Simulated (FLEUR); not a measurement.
## Energy of Ti2O along an even scaling of the cell

System: Ti2O (P-3m1, 3 atoms in the cell).
Method: Kohn-Sham DFT of a periodic cell, PBEsol, all-electron, no spin polarisation (FLEUR MaX-R8.1 (later development tree)).

The 7 runs differ only in the geometry, by an even scaling of the cell at fixed fractional positions. The structure derives from an entry of the Crystallography Open Database.

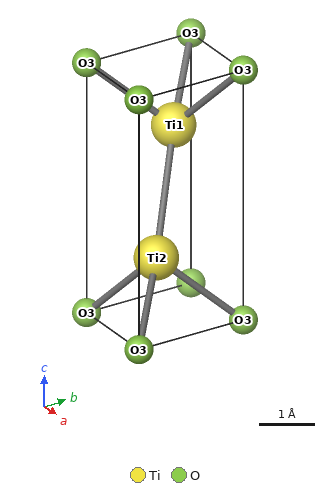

Figure 1. The structure of run 4 (ball-and-stick view of the cell of the calculation, seen slightly off an axis; atoms are numbered from 1 in the order of the input). An atom can appear more than once, as a periodic image.

### Input of run 4
```
<?xml version="1.0" encoding="UTF-8" standalone="no"?>
<fleurInput fleurInputVersion="0.39">
   <comment>
      Ti2O                                                                                                
   </comment>
   <calculationSetup>
      <cutoffs Kmax="4.76" Gmax="14.7" GmaxXC="14.7" numbands="0"/>
      <scfLoop itmax="60" minDistance="0.00001" maxIterBroyd="15" imix="Anderson" alpha="0.05" precondParam="0.0" spinf="2.0" sdNocoIR="T"/>
      <coreElectrons ctail="T" frcor="F" kcrel="0" coretail_lmax="0"/>
      <xcFunctional name="PBEs" relativisticCorrections="F"/>
      <magnetism jspins="1"/>
      <soc l_soc="F" theta="0.0" phi="0.0" spav="F"/>
      <expertModes spex="0" secvar="F"/>
      <geometryOptimization l_f="T" forcealpha="1.0" forcemix="BFGS" epsdisp="0.0005" epsforce="0.0002"/>
      <ldaU l_linMix="F" mixParam="0.05" spinf="1.0"/>
   </calculationSetup>
   <cell>
      <bzIntegration valenceElectrons="30.0" mode="hist" fermiSmearingEnergy="0.00183747">
         <kPointListSelection listName="default-1"/>
         <!-- k-points included here -->
         <xi:include xmlns:xi="http://www.w3.org/2001/XInclude" href="kpts.xml"> </xi:include>
      </bzIntegration>
      <!-- symmetry operations included here -->
      <xi:include xmlns:xi="http://www.w3.org/2001/XInclude" href="sym.xml"> </xi:include>
      <bulkLattice scale="1.0">
         <bravaisMatrix>
            <row-1>    5.5168664481572396     0.0000000000000000     0.0000000000000000</row-1>
            <row-2>   -2.7584332240786198     4.7777464933745293     0.0000000000000000</row-2>
            <row-3>    0.0000000000000000     0.0000000000000000     8.9062792252397998</row-3>
         </bravaisMatrix>
      </bulkLattice>
   </cell>
   <atomSpecies>
      <species name="Titanium (Ti)" element="Ti" atomicNumber="22">
         <mtSphere radius="2.06" gridPoints="701" logIncrement="0.017"/>
         <atomicCutoffs lmax="8" lnonsphr="8"/>
         <electronConfig flipSpins="F">
            <coreConfig>(1s1/2) (2s1/2) (2p1/2) (2p3/2)</coreConfig>
            <valenceConfig>(3s1/2) (3p1/2) (3p3/2) (4s1/2) (3d3/2) (3d5/2)</valenceConfig>
            <stateOccupation state="(3d3/2)" spinUp="0.400000" spinDown="0.400000"/>
            <stateOccupation state="(3d5/2)" spinUp="0.600000" spinDown="0.600000"/>
         </electronConfig>
         <energyParameters s="4" p="4" d="3" f="4"/>
         <lo type="SCLO" l="0" n="3" eDeriv="0"/>
         <lo type="SCLO" l="1" n="3" eDeriv="0"/>
         <lo type="SCLO" l="1" n="3" eDeriv="1"/>
         <lo type="SCLO" l="2" n="3" eDeriv="2"/>
         <lo type="SCLO" l="3" n="4" eDeriv="2"/>
      </species>
      <species name="Oxygen (O)" element="O" atomicNumber="8">
         <mtSphere radius="1.57" gridPoints="537" logIncrement="0.02"/>
         <atomicCutoffs lmax="8" lnonsphr="8"/>
         <electronConfig flipSpins="F">
            <coreConfig>(1s1/2)</coreConfig>
            <valenceConfig>(2s1/2) (2p1/2) (2p3/2)</valenceConfig>
            <stateOccupation state="(2p1/2)" spinUp="0.666667" spinDown="0.666667"/>
            <stateOccupation state="(2p3/2)" spinUp="1.333333" spinDown="1.333333"/>
         </electronConfig>
         <energyParameters s="2" p="2" d="3" f="4"/>
         <lo type="SCLO" l="0" n="2" eDeriv="2"/>
         <lo type="SCLO" l="1" n="2" eDeriv="2"/>
         <lo type="SCLO" l="2" n="3" eDeriv="2"/>
      </species>
   </atomSpecies>
   <atomGroups>
      <atomGroup species="Titanium (Ti)">
         <relPos label="                   1">1.000/3.000 -1.000/3.000 -.2787400000</relPos>
         <relPos label="                   2">-1.000/3.000 1.000/3.000 .2787400000</relPos>
         <force calculate="T" relaxXYZ="TTT"/>
      </atomGroup>
      <atomGroup species="Oxygen (O)">
         <relPos label="                   3">.0000000000 .0000000000 .0000000000</relPos>
         <force calculate="T" relaxXYZ="TTT"/>
      </atomGroup>
   </atomGroups>
   <output dos="F" band="F" slice="F">
      <checks vchk="F" cdinf="F"/>
      <bandDOS minEnergy="-.5*Htr" maxEnergy="0.5*Htr" sigma="0.015" storeEVData="T"/>
      <vacuumDOS vacdos="F" integ="F" star="F" nstars="0" locx1="0.0" locy1="0.0" locx2="0.0" locy2="0.0" nstm="0" tworkf="0.0"/>
      <unfoldingBand unfoldBand="F" supercellX="1" supercellY="1" supercellZ="1"/>
      <plotting iplot="0" polar="F">
         <plot TwoD="T" vec1="  1.0  0.0  0.0" vec2="  0.0  1.0  0.0" vec3="  0.0  0.0  1.0" zero="  0.0  0.0  0.0" file="plot"/>
      </plotting>
      <chargeDensitySlicing numkpt="0" minEigenval="0.0" maxEigenval="0.0" nnne="0" pallst="F"/>
      <specialOutput eonly="F"/>
      <moessbauerParams electricFieldGradient="T" isomerShift="T" coreHyperfine="T" valenceHyperfine="T"/>
      <magneticCircularDichroism mcd="F" energyLo="-10.0" energyUp="0.0"/>
   </output>
  <!-- We include the file relax.xml here to enable relaxations (see documentation) -->
  <xi:include xmlns:xi="http://www.w3.org/2001/XInclude" href="relax.xml"> <xi:fallback/> </xi:include>
</fleurInput>
```

Command:
```bash
inpgen -f crystal.txt -profile fastHighL; fleur_MPI
```

Run 2 has the same physical settings and fractional positions; its lattice vectors (Å) are:
```
   2.879944    0.000000    0.000000
  -1.439972    2.494105    0.000000
   0.000000    0.000000    4.649303
```

### Results, with one run withheld

| run | volume per atom (Å³) | free energy per atom, from the lowest run given (meV) |
| --- | --- | --- |
| 1 | 10.900 | 53.86 |
| 2 | 11.132 | ? |
| 3 | 11.364 | 12.97 |
| 4 | 11.596 | 3.33 |
| 5 | 11.828 | 0.00 |
| 6 | 12.059 | 2.39 |
| 7 | 12.291 | 9.80 |

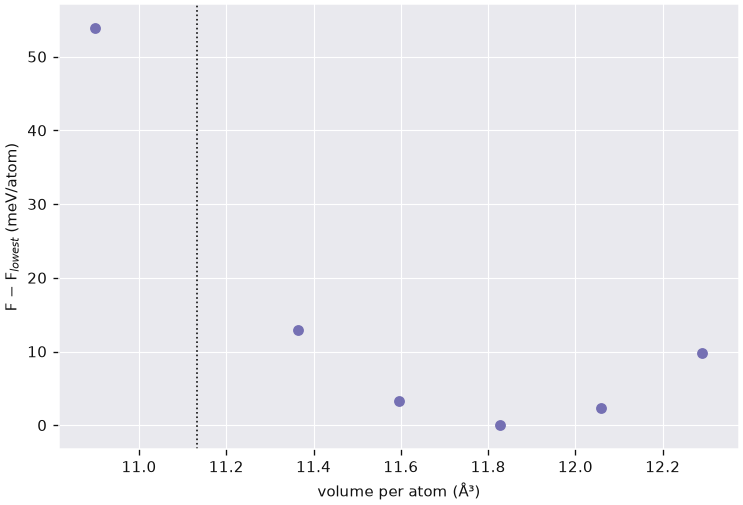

Figure 2. Free energy per atom of the runs given; the dotted line marks run 2.

What should run 2 give?

A cubic polynomial in V^(−2/3) (the Birch–Murnaghan form), fitted to the 6 runs given, misses them by at most 0.03 meV per atom. With x = V^(−2/3) − 0.19450 Å⁻², it reads F = 1.8686 + 1822.8 x + 4.4735e+05 x² + 2.7198e+05 x³ (meV per atom). At run 2 it gives 29.54 meV per atom, and the run itself gives 29.56. The fit has its minimum at 11.844 Å³ per atom, where V d²F/dV² gives 199 GPa. Cell shape and fractional positions are held, so this is the stiffness under even scaling; the relaxed bulk modulus wasn't computed.

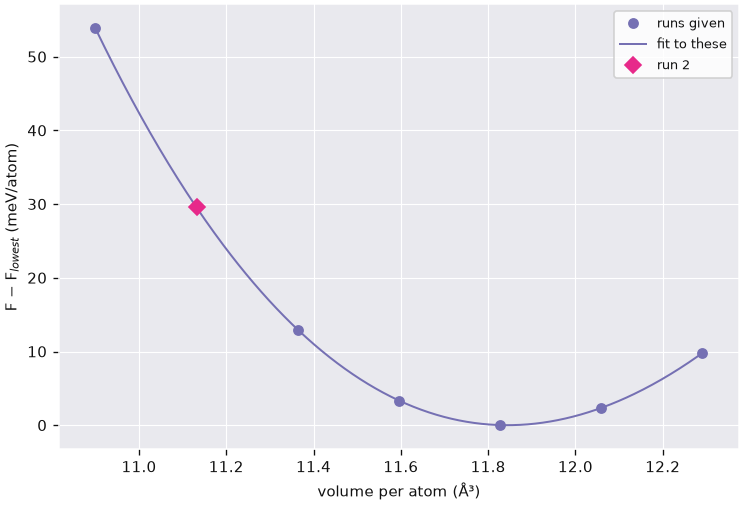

Figure 3. The fit and the withheld run.

### Output (run 2)
```
Welcome to FLEUR        (www.flapw.de)
      MaX-Release 8.1          (www.max-centre.eu)

 ========== k-point set info ==========
 Selected k-point list: default-1
 k-point list type: mesh
 10 x 10 x 6
 Number of k points: 72

 ------------Calculation Setup---------------------------
 Number of MPI-tasks      :            1
 Number of PE/node        :            1
 Number of OMP-threads    :            1
 Most efficient MPI parallelization for:
           1           2           3           4           6           8           9          12          18          24          36          72
 Additional eigenvalue parallelization possible
 Number of basis functions:          533
 Approximate size of matrices (H+S) per k-point:         0.004 GB
 --------------------------------------------------------

 Iteration:     1   Distance:      17.92054397 me/bohr^3

 Iteration:     2   Distance:      15.26991079 me/bohr^3

 Iteration:     3   Distance:       6.18368466 me/bohr^3

 Iteration:     4   Distance:       7.13965099 me/bohr^3

 Iteration:     5   Distance:       2.69752708 me/bohr^3

 Iteration:     6   Distance:       0.75184539 me/bohr^3

 Iteration:     7   Distance:       0.61714301 me/bohr^3

 Iteration:     8   Distance:       0.12199408 me/bohr^3

 Iteration:     9   Distance:       0.08743380 me/bohr^3

 Iteration:    10   Distance:       0.01642473 me/bohr^3

 Iteration:    11   Distance:       0.00559174 me/bohr^3

 Iteration:    12   Distance:       0.00446288 me/bohr^3

 Iteration:    13   Distance:       0.00053171 me/bohr^3

 Iteration:    14   Distance:       0.00048661 me/bohr^3

 Iteration:    15   Distance:       0.00013120 me/bohr^3

 Iteration:    16   Distance:       0.00011543 me/bohr^3

 Iteration:    17   Distance:       0.00006255 me/bohr^3

 Iteration:    18   Distance:       0.00002651 me/bohr^3

 Iteration:    19   Distance:       0.00000536 me/bohr^3

 ********************************************************************
 Run finished successfully
 Stop message:
   all done
 ********************************************************************
```

Wall time of the runs with 3 atoms in the input: PBEsol equation of state (6 runs), 1.8 to 2.2 min each; PBEsol single point, 2.8 min. They ran on one thread of Arm Neoverse V2. This isn't a like-for-like benchmark. The hosts were shared with other jobs.
